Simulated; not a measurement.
System: SnSe2.

```cif
data_structure
_symmetry_space_group_name_H-M 'P 1'
_symmetry_Int_Tables_number 1
_cell_length_a 3.7595
_cell_length_b 3.7595
_cell_length_c 6.0531
_cell_angle_alpha 90.000
_cell_angle_beta 90.000
_cell_angle_gamma 120.000
_cell_volume 74.09
loop_
_atom_site_label
_atom_site_type_symbol
_atom_site_fract_x
_atom_site_fract_y
_atom_site_fract_z
_atom_site_occupancy
Sn1 Sn 0.00000 0.00000 0.00000 1
Se1 Se 0.66667 0.33333 0.75100 1
Se2 Se 0.33333 0.66667 0.24900 1
```

Space group P-3m1; not relaxed (largest force 1.2 eV/Å); computed pressure about 9 GPa in this cell.

Computed with an electronic-structure code, Kohn-Sham DFT of a periodic cell, PBE, built-in PAW.

What will maps of the valence pseudo-density and electron localisation function show?

Sn–Se (2.64 Å): ρ at the midpoint is about 0.44 e/Å³; the ELF is about 0.60 at the midpoint.

Metal or insulator at this level of theory?

It is gapped, with a Kohn–Sham gap of 0.86 eV at the computed k-points, an upper bound to the gap of this method.

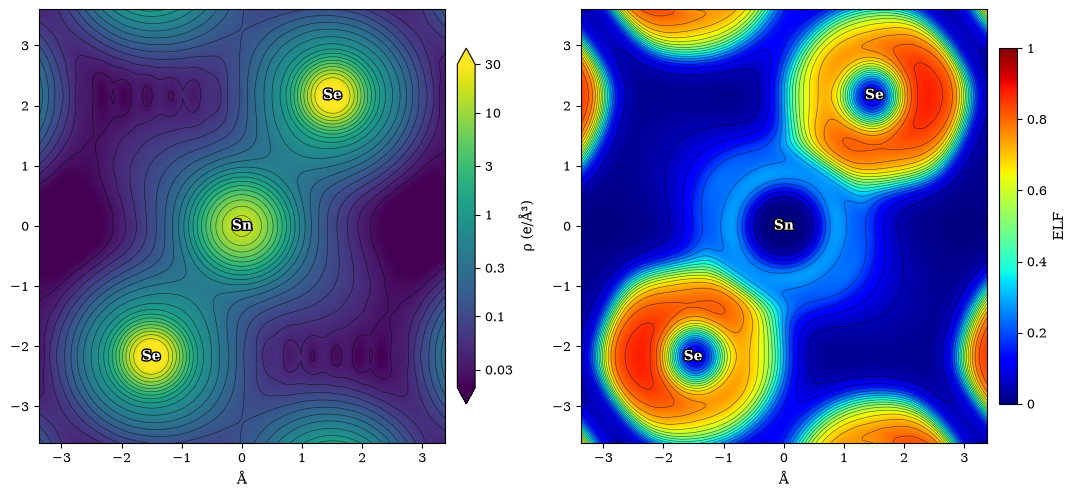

Computed valence pseudo-density and electron localisation function on the (110) plane of the conventional cell, in this order. 

The density is the valence pseudo-density of a PAW calculation; it isn't the true density close to the nuclei.

Time and hardware: a run of the PBE single point behind this (3 atoms in its input) took 7.1 s (wall time) on one thread of Intel Xeon at 2.3 GHz, with a peak memory of 0.41 GiB. Command: `dft run input.yaml --threads 1 --pin off --max-ram 3584MiB --backend cpu --events-out ev --progress --plain --runs-dir out`. The host was shared, so the time is rough. The program was a development build.
